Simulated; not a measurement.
**A series of single points on AlGa3N4**

System: AlGa3N4 (Pm, 8 atoms in the cell).
Method: DFT r2SCAN, scalar-relativistic, plane waves, PAW, no spin polarisation.

The 9 runs differ only in the geometry, by a strain of the cell at fixed fractional positions. Against run 5, the strain is εzz = η. The structure derives from a Materials Project entry.

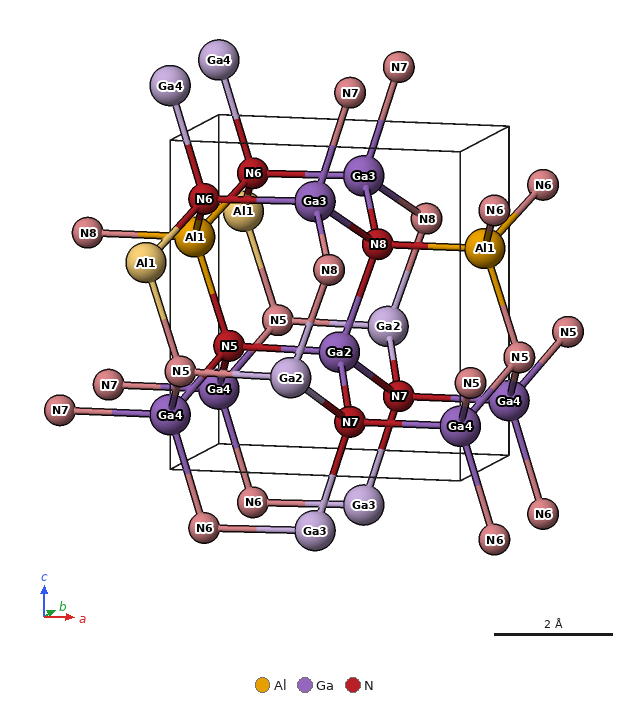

Figure 1. The structure of run 5 (ball-and-stick view of the cell of the calculation, seen slightly off an axis; neighbours outside the cell are drawn fainter; atoms are numbered from 1 in the order of the input). An atom can appear more than once, as a periodic image.

### Input of run 5
```yaml
crystal:
  lattice:
    - [5.1389202027, 0.0, 1.78316e-05]
    - [0.0, 3.1634143065, 0.0]
    - [-0.0036943801, 0.0, 5.6823818752]
  atoms:
    - { symbol: Al, position: [0.0005828856, 0.5, 0.6672982355] }
    - { symbol: Ga, position: [0.4991712867, 0.5, 0.335060699] }
    - { symbol: Ga, position: [0.4992511921, 0.0, 0.8314570702] }
    - { symbol: Ga, position: [0.9998609978, 0.0, 0.166191385] }
    - { symbol: "N", position: [0.1194130437, 0.5, 0.3406010341] }
    - { symbol: "N", position: [0.117331043, 0.0, 0.8259310374] }
    - { symbol: "N", position: [0.6202395493, 0.0, 0.1661937142] }
    - { symbol: "N", position: [0.6317500118, 0.5, 0.6672678245] }
basis:
  ecutwfc: 500
kpoints:
  mp_grid: { grid: [6, 8, 4] }
hamiltonian:
  xc: r2scan
scf:
  occupations: { method: gaussian, width: 0.05 }
output:
  forces: true
  stress: true
  eigenvalues: true
```

Command:
```bash
dft run input.yaml --threads 2 --pin off --max-ram 5120MiB --backend cpu --events-out ev --progress --plain --runs-dir out
```

Run 3 differs from it as follows:
```diff
-    - [5.1389202027, 0.0, 1.78316e-05]
+    - [5.1389202027, 0.0, 1.58981e-05]
-    - [-0.0036943801, 0.0, 5.6823818752]
+    - [-0.0036943801, 0.0, 5.0662199851]
```

### Results, with one run withheld

| run | strain parameter η (%) | free energy per atom, from the lowest run given (meV) | pressure (GPa) | gap on the mesh (eV) |
| --- | --- | --- | --- | --- |
| 1 | −18.0723 | 480.20 | 53.32 | 3.08 |
| 2 | −14.4578 | 234.94 | 34.46 | 3.12 |
| 3 | −10.8434 | ? | ? | ? |
| 4 | −7.2289 | 3.88 | 8.65 | 3.04 |
| 5 | 0.0000 | 0.00 | −6.63 | 2.55 |
| 6 | 3.6145 | 51.76 | −11.67 | 2.19 |
| 7 | 7.2289 | 127.55 | −15.47 | 1.79 |
| 8 | 9.0313 | 172.22 | −16.98 | 1.59 |
| 9 | 10.8434 | 220.81 | −18.28 | 1.38 |

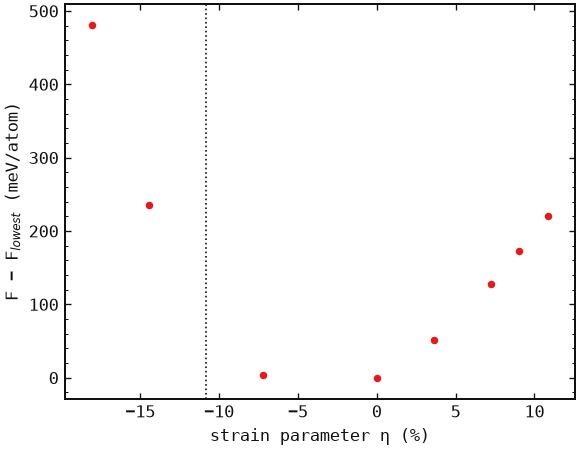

Figure 2. Free energy per atom of the runs given; the dotted line marks run 3.

What should run 3 give?

A cubic polynomial in the coordinate, fitted to the 8 runs given, misses them by at most 5.01 meV per atom. With x = η + 1.1301, it reads F = −13.445 + 8.0395 x + 1.4571 x² − 0.042967 x³ (meV per atom). At run 3 it gives 85.32 meV per atom, and the run itself gives 83.14. The fit has its minimum at η = −3.6156 %. The fit misses that run by 2.18 meV per atom. The gap on the mesh lies between 1.38 eV (run 9) and 3.12 eV (run 2); run 3 has 3.10 eV. These are gaps of this functional on this mesh, which can miss the band edges; they aren't the measured gap.

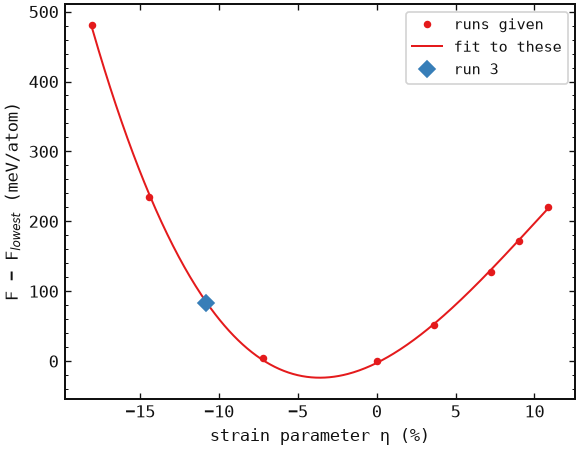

Figure 3. The fit and the withheld run.

### Output, shortened to warnings, some set-up lines, iterations and results (run 3)
```
Basis set: ecut = 500 eV, 2099 PW (Γ), exchange–correlation on 160×96×160 points (64 copies of the dense FFT grid, shifted against one another)
Symmetry: 2 space group operations
k-points: 70 of 192 (time reversal used)
Initial density: superposition of atomic densities (neutral atoms: chi_scale 0, normalization atom), corrected by the library's trained network
[...]
SCF iter   1: F=—  HF=-13456.603972 eV  |F-HF|=—  |Δ(HF+E_count)|=         —  Δρ=1.16e-2  dr2=5.36e-2  dr2_τ=5.63e-1  ethr=1.77e-3  ⟨swp⟩=6.4  Hψ=11773  notcnv=0  defer=11
SCF iter   2: F=—  HF=-13456.799636 eV  |F-HF|=—  |Δ(HF+E_count)|=   1.96e-1  Δρ=5.85e-3  dr2=2.01e-2  dr2_τ=5.66e-4  ethr=8.65e-5  ⟨swp⟩=2.2  Hψ=5812  notcnv=0  defer=227
SCF iter   3: F=—  HF=-13456.797376 eV  |F-HF|=—  |Δ(HF+E_count)|=   2.26e-3  Δρ=3.59e-3  dr2=5.46e-3  dr2_τ=2.10e-4  ethr=3.25e-5  ⟨swp⟩=2.8  Hψ=4738  notcnv=0  defer=157
SCF iter   4: F=—  HF=-13456.796927 eV  |F-HF|=—  |Δ(HF+E_count)|=   4.49e-4  Δρ=3.46e-4  dr2=8.02e-5  dr2_τ=2.33e-5  ethr=8.80e-6  ⟨swp⟩=2.8  Hψ=4683  notcnv=0  defer=157
SCF iter   5: F=—  HF=-13456.796957 eV  |F-HF|=—  |Δ(HF+E_count)|=   3.00e-5  Δρ=1.59e-4  dr2=1.42e-5  dr2_τ=1.59e-6  ethr=1.29e-7  ⟨swp⟩=2.2  Hψ=4448  notcnv=0  defer=157
SCF iter   6: F=—  HF=-13456.796962 eV  |F-HF|=—  |Δ(HF+E_count)|=   5.37e-6  Δρ=6.56e-5  dr2=3.86e-6  dr2_τ=6.42e-7  ethr=2.29e-8  ⟨swp⟩=2.0  Hψ=4673  notcnv=0  defer=157
SCF iter   7: F=—  HF=-13456.796962 eV  |F-HF|=—  |Δ(HF+E_count)|=   8.13e-7  Δρ=1.34e-5  dr2=1.35e-7  dr2_τ=1.18e-8  ethr=6.22e-9  ⟨swp⟩=2.0  Hψ=3980  notcnv=0  defer=157
SCF iter   8: F=-13456.796962 eV  HF=-13456.796962 eV  |F-HF|=2.16e-8  |Δ(HF+E_count)|=   5.84e-8  Δρ=5.93e-6  dr2=2.99e-8  dr2_τ=1.57e-9  ethr=1.61e-10  ⟨swp⟩=9.2  Hψ=11560  …
SCF 1 converged in 8 iterations: F = -13456.796962 eV  dr2 = 2.99e-8
SCF converged after 8 iterations
Free energy (F): -13456.796962 eV
Harris-Foulkes:  -13456.796962 eV  (|F-HF|=2.16e-8)
Internal energy: -13456.796962 eV  (E = F + TS)
E sigma→0 (E₀):  -13456.796962 eV
Fermi energy:    11.811789 eV
--- Per-component energies (eV) ---
  E_band       = 17.028227
  E_kinetic    = 916.745251
  E_local      = -6429.376099  (includes V_loc(G=0)·N_el)
  E_nonlocal   = 1485.433640
  E_hartree    = 2974.815698
  E_xc         = -469.429414
  E_vxc        = -557.257105  (∫ρ·V_xc dr)
  E_paw        = -7013.921316  (= ΣΔE_a)
  E_vpaw       = -1378.318557  (= ΣTr[D̂ρ^β])
  E_aug_tail   = -0.000049  (compensation charges beyond the density's cutoff)
  E_vtau       = 30.166510  (kinetic-family band-sum trace: ∫τ·v_τ [+ j·A + Jᵃ·Aᵃ] dr)
  E_ewald      = -4918.927095
  E_core_change = -2.137576  (= ΣΔE_core)
  E_smearing   = -0.000000  (= −TS)
  E_closure    = -0.000000  (closes the sum)
  Σ components = -13456.796962   (vs F -13456.796962, Δ=0.00e0)
--- Forces (eV/Å), atoms counted from 1 ---
  atom   1  Al    -0.61798459     0.00000000     1.18763493
  atom   2  Ga    -0.70401956     0.00000000    -1.15173765
  atom   3  Ga    -0.67999302     0.00000000    -1.29348548
  atom   4  Ga    -0.59703884     0.00000000     1.15106335
  atom   5  N      0.68094427    -0.00000000    -1.30134683
  atom   6  N      0.52650735    -0.00000000    -1.25503413
  atom   7  N      0.63521941    -0.00000000     1.38298795
  atom   8  N      0.75608573    -0.00000000     1.27989817
  max |Σ_I F_I| component: 2.79e-4 eV/Å
--- Stress (GPa, compression-positive) ---
        6.124678      -0.000000       0.229180
       -0.000000      10.386896       0.000000
        0.229124       0.000000      43.164856
  P = ⅓ Tr σ = 19.8921 GPa (198.921 kbar)
```

Timing: 9 timed runs behind this (r2SCAN single point; inputs of 8 atoms) took 15 to 28 s of wall time each (median 20 s), on 2 threads of virtual AMD Turin (Zen 5). The hosts were shared, so the times are rough. The program was a development build.
